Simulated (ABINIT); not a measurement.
# ScCu (Pm-3m) in ABINIT: equation of state

Aim: energy against volume of ScCu in PBE, for its equilibrium volume and stiffness.

All numbers are computed with ABINIT 10.8.3 (patched build); they aren't measurements. Logs are shortened: lines on timing, memory, paths and dates and some standing lists are left out, and cuts for length are marked. The log counts tension as positive stress, the text compression.

## Step 1: The crystal as given

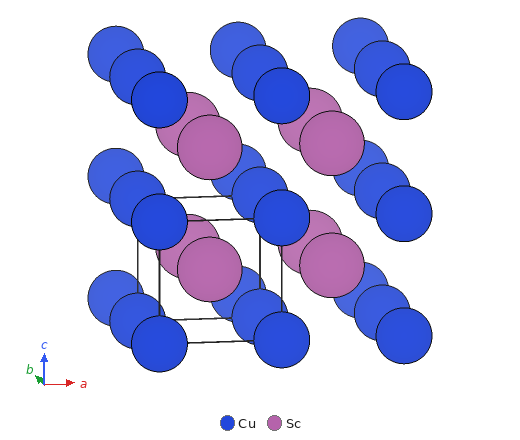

The structure, seen slightly off an axis (copper blue, scandium pink).

## Step 2: Equation of state, PBE

Input file run.abi:

```
# Datasets: one volume each
ndtset 7
getwfk -1
scalecart1 3*0.9795861087
scalecart2 3*0.9864848297
scalecart3 3*0.9932883884
scalecart4 3*1.0000000000
scalecart5 3*1.0066227096
scalecart6 3*1.0131594038
scalecart7 3*1.0196128224

# Pseudopotentials
pp_dirpath "./"
pseudos "Cu.GGA_PBE-JTH.xml, Sc.GGA_PBE-JTH.xml"

# Structure
acell 3*1.0
rprim
     6.1529482618     0.0000000000     0.0000000000
     0.0000000000     6.1529482618     0.0000000000
     0.0000000000     0.0000000000     6.1529482618
ntypat 2
znucl 29 21
natom 2
typat 1 2
xred
     0.0000000000     0.0000000000     0.0000000000
     0.5000000000     0.5000000000     0.5000000000

# Plane-wave basis
ecut 26.0
pawecutdg 48.0

# k points
kptopt 1
ngkpt 8 8 8
nshiftk 1
shiftk 0.0 0.0 0.0

# Exchange and correlation
ixc 11

# Bands and occupations
nband 19
occopt 3
tsmear 0.05 eV

# SCF cycle
nstep 100
tolvrs 1.0e-9

# Output
iomode 3
prtwf 1
prtden 0
prteig 0
prtebands 0
```

Potentials or basis: JTH PAW PBE v2.0.

Launch:

```bash
$ abinit run.abi > log 2>&1
```

run.abo:

```text
.Version 10.8.3 of ABINIT
 DATASET    1 : space group Pm -3 m (#221); Bravais cP (primitive cubic)
================================================================================
 Values of the parameters that define the memory need for DATASET  1.
     intxc =       0    ionmov =       0      iscf =      17    lmnmax =      18
     lnmax =       6     mgfft =      30  mpssoang =       3    mqgrid =    3001
     natom =       2  nloc_mem =       2    nspden =       1   nspinor =       1
    nsppol =       1      nsym =      48    n1xccc =       1    ntypat =       2
    occopt =       3   xclevel =       2
       mpw =        1401          nfft =       27000          nkpt =          35
 PAW method is used; the additional fine FFT grid is defined by:
   mgfftf=        40    nfftf =     64000
================================================================================
================================================================================
[... 71 lines left out ...]
 DATASET    7 : space group Pm -3 m (#221); Bravais cP (primitive cubic)
================================================================================
 Values of the parameters that define the memory need for DATASET  7.
     intxc =       0    ionmov =       0      iscf =      17    lmnmax =      18
     lnmax =       6     mgfft =      30  mpssoang =       3    mqgrid =    3001
     natom =       2  nloc_mem =       2    nspden =       1   nspinor =       1
    nsppol =       1      nsym =      48    n1xccc =       1    ntypat =       2
    occopt =       3   xclevel =       2
       mpw =        1582          nfft =       27000          nkpt =          35
 PAW method is used; the additional fine FFT grid is defined by:
   mgfftf=        40    nfftf =     64000
================================================================================
================================================================================

--------------------------------------------------------------------------------
------------- Echo of variables that govern the present computation ------------
--------------------------------------------------------------------------------
 -outvars: echo values of preprocessed input variables --------
            acell      1.0000000000E+00  1.0000000000E+00  1.0000000000E+00 Bohr
              amu      6.35460000E+01  4.49559100E+01
             ecut      2.60000000E+01 Hartree
           getwfk          -1
              ixc          11
           jdtset        1    2    3    4    5    6    7
         kptrlatt        8    0    0      0    8    0      0    0    8
          kptrlen1     4.82187412E+01
          kptrlen2     4.85583209E+01
          kptrlen3     4.88932165E+01
          kptrlen4     4.92235861E+01
          kptrlen5     4.95495796E+01
          kptrlen6     4.98713391E+01
          kptrlen7     5.01889995E+01
            natom           2
            nband          19
           ndtset           7
            ngfft          30      30      30
          ngfftdg          40      40      40
             nkpt          35
            nstep         100
             nsym          48
           ntypat           2
           occopt           3
        pawecutdg      4.80000000E+01 Hartree
         pawxcdev           0
           prtden           0
        prtebands           0
           prteig           0
            rprim1     6.0273426448E+00  0.0000000000E+00  0.0000000000E+00
                       0.0000000000E+00  6.0273426448E+00  0.0000000000E+00
                       0.0000000000E+00  0.0000000000E+00  6.0273426448E+00
            rprim2     6.0697901182E+00  0.0000000000E+00  0.0000000000E+00
                       0.0000000000E+00  6.0697901182E+00  0.0000000000E+00
                       0.0000000000E+00  0.0000000000E+00  6.0697901182E+00
            rprim3     6.1116520629E+00  0.0000000000E+00  0.0000000000E+00
                       0.0000000000E+00  6.1116520629E+00  0.0000000000E+00
                       0.0000000000E+00  0.0000000000E+00  6.1116520629E+00
            rprim4     6.1529482618E+00  0.0000000000E+00  0.0000000000E+00
                       0.0000000000E+00  6.1529482618E+00  0.0000000000E+00
                       0.0000000000E+00  0.0000000000E+00  6.1529482618E+00
            rprim5     6.1936974513E+00  0.0000000000E+00  0.0000000000E+00
                       0.0000000000E+00  6.1936974513E+00  0.0000000000E+00
                       0.0000000000E+00  0.0000000000E+00  6.1936974513E+00
            rprim6     6.2339173925E+00  0.0000000000E+00  0.0000000000E+00
                       0.0000000000E+00  6.2339173925E+00  0.0000000000E+00
                       0.0000000000E+00  0.0000000000E+00  6.2339173925E+00
            rprim7     6.2736249433E+00  0.0000000000E+00  0.0000000000E+00
                       0.0000000000E+00  6.2736249433E+00  0.0000000000E+00
                       0.0000000000E+00  0.0000000000E+00  6.2736249433E+00
          spgroup         221
           tolvrs      1.00000000E-09
           tsmear      1.83746611E-03 Hartree
            typat      1  2
           useylm           1
           xangst1     0.0000000000E+00  0.0000000000E+00  0.0000000000E+00
                       1.5947661839E+00  1.5947661839E+00  1.5947661839E+00
           xangst2     0.0000000000E+00  0.0000000000E+00  0.0000000000E+00
                       1.6059973017E+00  1.6059973017E+00  1.6059973017E+00
           xangst3     0.0000000000E+00  0.0000000000E+00  0.0000000000E+00
                       1.6170734952E+00  1.6170734952E+00  1.6170734952E+00
           xangst4     0.0000000000E+00  0.0000000000E+00  0.0000000000E+00
                       1.6279999989E+00  1.6279999989E+00  1.6279999989E+00
           xangst5     0.0000000000E+00  0.0000000000E+00  0.0000000000E+00
                       1.6387817701E+00  1.6387817701E+00  1.6387817701E+00
           xangst6     0.0000000000E+00  0.0000000000E+00  0.0000000000E+00
                       1.6494235083E+00  1.6494235083E+00  1.6494235083E+00
           xangst7     0.0000000000E+00  0.0000000000E+00  0.0000000000E+00
                       1.6599296737E+00  1.6599296737E+00  1.6599296737E+00
            xcart1     0.0000000000E+00  0.0000000000E+00  0.0000000000E+00
                       3.0136713224E+00  3.0136713224E+00  3.0136713224E+00
            xcart2     0.0000000000E+00  0.0000000000E+00  0.0000000000E+00
                       3.0348950591E+00  3.0348950591E+00  3.0348950591E+00
            xcart3     0.0000000000E+00  0.0000000000E+00  0.0000000000E+00
                       3.0558260314E+00  3.0558260314E+00  3.0558260314E+00
            xcart4     0.0000000000E+00  0.0000000000E+00  0.0000000000E+00
                       3.0764741309E+00  3.0764741309E+00  3.0764741309E+00
            xcart5     0.0000000000E+00  0.0000000000E+00  0.0000000000E+00
                       3.0968487257E+00  3.0968487257E+00  3.0968487257E+00
            xcart6     0.0000000000E+00  0.0000000000E+00  0.0000000000E+00
                       3.1169586963E+00  3.1169586963E+00  3.1169586963E+00
            xcart7     0.0000000000E+00  0.0000000000E+00  0.0000000000E+00
                       3.1368124716E+00  3.1368124716E+00  3.1368124716E+00
             xred      0.0000000000E+00  0.0000000000E+00  0.0000000000E+00
                       5.0000000000E-01  5.0000000000E-01  5.0000000000E-01
            znucl       29.00000   21.00000

================================================================================

 chkinp: Checking input parameters for consistency, jdtset=   1.

 chkinp: Checking input parameters for consistency, jdtset=   2.
[... 40 lines left out ...]
 getcut: wavevector=  0.0000  0.0000  0.0000  ngfft=  40  40  40
         ecut(hartree)=     48.000   => boxcut(ratio)=   2.12789

--- Pseudopotential description ------------------------------------------------
- pspini: atom type   1  psp file is ./Cu.GGA_PBE-JTH.xml
 Pseudopotential format is: paw10
 basis_size (lnmax)=  6 (lmn_size= 18), orbitals=   0   0   1   1   2   2
 Spheres core radius: rc_sph= 2.00090475
 Shapefunction is SIN type: shapef(r)=[sin(pi*r/rshp)/(pi*r/rshp)]**2
 Radius for shape functions =  1.80603571
 Compensation charge density is not taken into account in XC energy/potential

- pspini: atom type   2  psp file is ./Sc.GGA_PBE-JTH.xml
 Pseudopotential format is: paw10
 basis_size (lnmax)=  6 (lmn_size= 18), orbitals=   0   0   1   1   2   2
 Spheres core radius: rc_sph= 2.41050872
 Shapefunction is BESSEL type: shapef(r,l)=aa(1,l)*jl(q(1,l)*r)+aa(2,l)*jl(q(2,l)*r)
 Radius for shape functions =  2.10063212
 Compensation charge density is not taken into account in XC energy/potential

   1.58691230E+03                                ecore*ucvol(ha*bohr**3)
--------------------------------------------------------------------------------

[... 1304 lines left out ...]
-Cartesian components of stress tensor (GPa)         [Pressure= -4.5797E+00 GPa]
- sigma(1 1)=  4.57969030E+00  sigma(3 2)=  0.00000000E+00
- sigma(2 2)=  4.57969030E+00  sigma(3 1)=  0.00000000E+00
- sigma(3 3)=  4.57969030E+00  sigma(2 1)=  0.00000000E+00

== END DATASET(S) ==============================================================
================================================================================

 -outvars: echo values of variables after computation  --------
            acell      1.0000000000E+00  1.0000000000E+00  1.0000000000E+00 Bohr
           etotal1    -2.4500850632E+02
           etotal2    -2.4500933783E+02
           etotal3    -2.4500982030E+02
           etotal4    -2.4500998786E+02
           etotal5    -2.4500987027E+02
           etotal6    -2.4500949672E+02
           etotal7    -2.4500889023E+02
            fcart1    -0.0000000000E+00 -0.0000000000E+00 -0.0000000000E+00
                      -0.0000000000E+00 -0.0000000000E+00 -0.0000000000E+00
            fcart2    -0.0000000000E+00 -0.0000000000E+00 -0.0000000000E+00
                      -0.0000000000E+00 -0.0000000000E+00 -0.0000000000E+00
            fcart3    -0.0000000000E+00 -0.0000000000E+00 -0.0000000000E+00
                      -0.0000000000E+00 -0.0000000000E+00 -0.0000000000E+00
            fcart4    -0.0000000000E+00 -0.0000000000E+00 -0.0000000000E+00
                      -0.0000000000E+00 -0.0000000000E+00 -0.0000000000E+00
            fcart5    -0.0000000000E+00 -0.0000000000E+00 -0.0000000000E+00
                      -0.0000000000E+00 -0.0000000000E+00 -0.0000000000E+00
[... 38 lines left out ...]
                       0.0000000000E+00  0.0000000000E+00  0.0000000000E+00
           xangst1     0.0000000000E+00  0.0000000000E+00  0.0000000000E+00
                       1.5947661839E+00  1.5947661839E+00  1.5947661839E+00
           xangst2     0.0000000000E+00  0.0000000000E+00  0.0000000000E+00
                       1.6059973017E+00  1.6059973017E+00  1.6059973017E+00
           xangst3     0.0000000000E+00  0.0000000000E+00  0.0000000000E+00
                       1.6170734952E+00  1.6170734952E+00  1.6170734952E+00
           xangst4     0.0000000000E+00  0.0000000000E+00  0.0000000000E+00
                       1.6279999989E+00  1.6279999989E+00  1.6279999989E+00
           xangst5     0.0000000000E+00  0.0000000000E+00  0.0000000000E+00
                       1.6387817701E+00  1.6387817701E+00  1.6387817701E+00
           xangst6     0.0000000000E+00  0.0000000000E+00  0.0000000000E+00
                       1.6494235083E+00  1.6494235083E+00  1.6494235083E+00
           xangst7     0.0000000000E+00  0.0000000000E+00  0.0000000000E+00
                       1.6599296737E+00  1.6599296737E+00  1.6599296737E+00
             xred      0.0000000000E+00  0.0000000000E+00  0.0000000000E+00
                       5.0000000000E-01  5.0000000000E-01  5.0000000000E-01
 Calculation completed.
```

Wall time 3.9 min (1 thread of Arm Neoverse V2, shared host); peak memory 0.16 GiB.

Results:

| Property | Result |
| --- | --- |
| Equilibrium volume | 17.28 Å³/atom |
| Bulk modulus | 89 GPa |
| Pressure derivative of the bulk modulus | 4.1 |

Energy against volume, from the lowest point:
| volume (Å³/atom) | energy (meV/atom) |
| --- | --- |
| 16.224 | 20.16 |
| 16.569 | 8.84 |
| 16.914 | 2.28 |
| 17.259 | 0.00 |
| 17.604 | 1.60 |
| 17.950 | 6.68 |
| 18.295 | 14.93 |

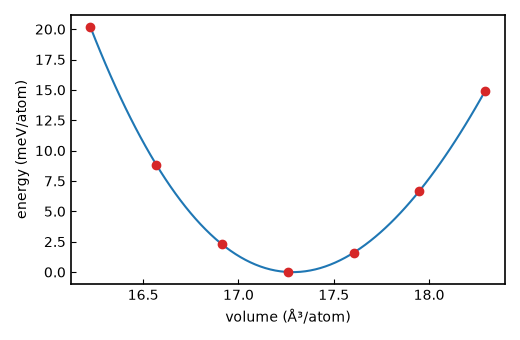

The points and the Birch-Murnaghan fit.

Caveat: pressures at fixed basis lie under the slope of the energies. Zero-point motion and thermal expansion aren't in these numbers.
